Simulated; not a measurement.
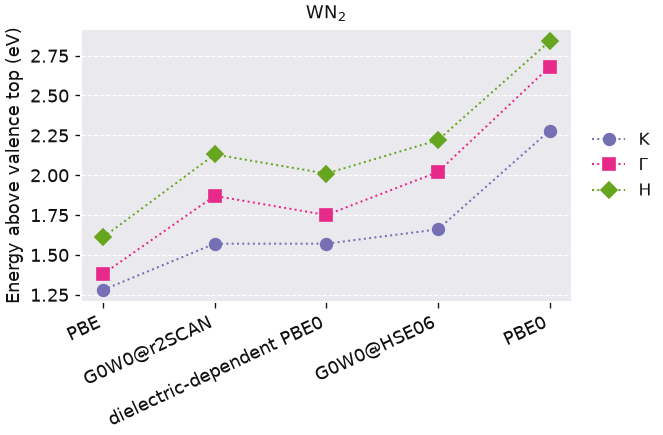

Lowest conduction level at each named k point, counted from the valence-band top at H, by several methods on one cell of WN2, space group P-6m2 (No. 187), 3 atoms in the cell, relaxed with r2SCAN; a = 2.910 Å, c = 3.893 Å (hexagonal axes). All runs are without spin-orbit coupling and carry no moments. The cell is at 6 GPa in PBE. In some of the methods the smallest gap lies off these points.

**How do the methods rank at K?**

From low to high: PBE 1.28, G0W0@r2SCAN 1.57, dielectric-dependent PBE0 1.57, G0W0@HSE06 1.66, PBE0 2.28 eV. Too close to rank are G0W0@r2SCAN against dielectric-dependent PBE0 (different meshes and cutoffs) and dielectric-dependent PBE0 against G0W0@HSE06 (different meshes).

**Do the methods agree on which of these conduction levels is lowest?**

Yes: all put it at K.

| method | program | K (eV) | Γ (eV) | H (eV) |
| --- | --- | --- | --- | --- |
| PBE | unnamed code | 1.28 | 1.38 | 1.61 |
| G0W0@r2SCAN | unnamed code | 1.57 | 1.87 | 2.13 |
| dielectric-dependent PBE0 | unnamed code | 1.57 | 1.75 | 2.01 |
| G0W0@HSE06 | unnamed code | 1.66 | 2.02 | 2.22 |
| PBE0 | unnamed code | 2.28 | 2.68 | 2.84 |

Settings. PBE: built-in PAW set, 12×12×6 k mesh, 420 eV cutoff, Fermi-Dirac smearing of 0.02 eV. G0W0@r2SCAN: r2SCAN, built-in PAW set, 6×6×4 k mesh, 500 eV cutoff, fixed occupations, G0W0 with empty bands 107, screening cutoff 140 eV and frequency treatment contour deformation. dielectric-dependent PBE0: built-in PAW set, 9×9×4 k mesh, 420 eV cutoff, fixed occupations. G0W0@HSE06: HSE06, built-in PAW set, 6×6×4 k mesh, 420 eV cutoff, fixed occupations, G0W0 with empty bands 107, screening cutoff 140 eV and frequency treatment contour deformation. PBE0: built-in PAW set, 9×9×4 k mesh, 420 eV cutoff, fixed occupations.

These are five of the 11 methods that were run on this cell. Spin-orbit coupling is left out, which matters for W. The cell comes from a database of computed structures, and whether it is the stable form of this composition wasn't checked. G0W0@r2SCAN, dielectric-dependent PBE0, G0W0@HSE06 and PBE0: the PAW data sets were made with another functional. G0W0@r2SCAN and G0W0@HSE06: the k mesh is thin for GW. dielectric-dependent PBE0 and PBE0: the k mesh is thin for exact exchange. LDA, GGA and most meta-GGA functionals understate gaps. Over all k points computed the smallest gap is 1.12 eV in PBE and 1.45 eV in dielectric-dependent PBE0, and such a mesh can miss a smaller one. The GW values are at finite bands, cutoffs and mesh, short of the basis limit.

Timing: 5 timed runs behind this (inputs of 3 atoms) took 1.4 to 88 s of wall time each (median 50 s), on 2 threads of Arm Neoverse V1 or Intel Xeon 6975P-C (Granite Rapids). For example: PBE band structure, 1.4 s; PBE0 single point, 35 s. Launch command of the longest: `dft run input.yaml --threads 2 --pin off --max-ram 3686MiB --backend cpu --events-out ev --progress --plain --runs-dir out`. The times give a sense of scale, and aren't a controlled comparison. The hosts were shared with other jobs. The program was a development build.
